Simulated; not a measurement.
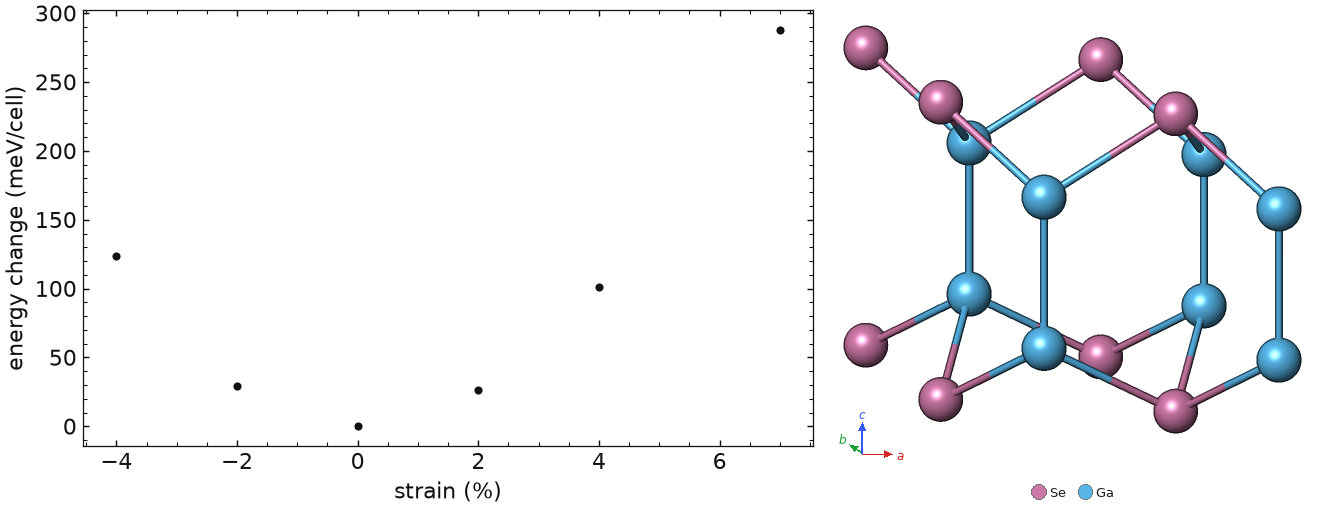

The figure shows the energy change against strain for GaSe (a slab or sheet, periodic in two directions). The slab (repeated in the plane, vacuum cut away) is drawn beside the plot.

Cell as given: a = 3.770 Å, b = 3.770 Å, c = 35.590 Å, α = 90.00°, β = 90.00°, γ = 120.00°; 4 atoms.

Computed with an electronic-structure code: a free-standing sheet under strain in its plane, atoms relaxed at each strain, energy counts from the given unstrained cell, the sheet is isolated along c, plane waves with PAW datasets, Γ-centred k mesh. Level: PBE with D3(BJ), no spin polarisation.

| setting | value |
| --- | --- |
| wave cutoff | 420 eV |
| k mesh | 9×9×1 |
| occupations | Gaussian |
| smearing width | 0.02 eV |
| boundary | isolated |
| strain kind | biaxial |

Tabulate the plotted points.

| strain (%) | energy change (meV/cell) |
| --- | --- |
| −4 | 123 |
| −2 | 29 |
| 0 | 0 |
| 2 | 27 |
| 4 | 101 |
| 7 | 288 |

Keep in mind: odd k mesh can miss points on the zone edge; structure snapped to symmetry.

Wall times with 4 atoms in the input: PBE+D3(BJ) relaxation (5 runs), 43 to 59 s each on 2 threads (processor not recorded); PBE+D3(BJ) cell relaxation, 2.5 min on 2 threads of Intel Xeon at 2.5 GHz (Skylake/Cascade Lake). This isn't a like-for-like benchmark. Some hosts were shared with other jobs. The program was a development build.
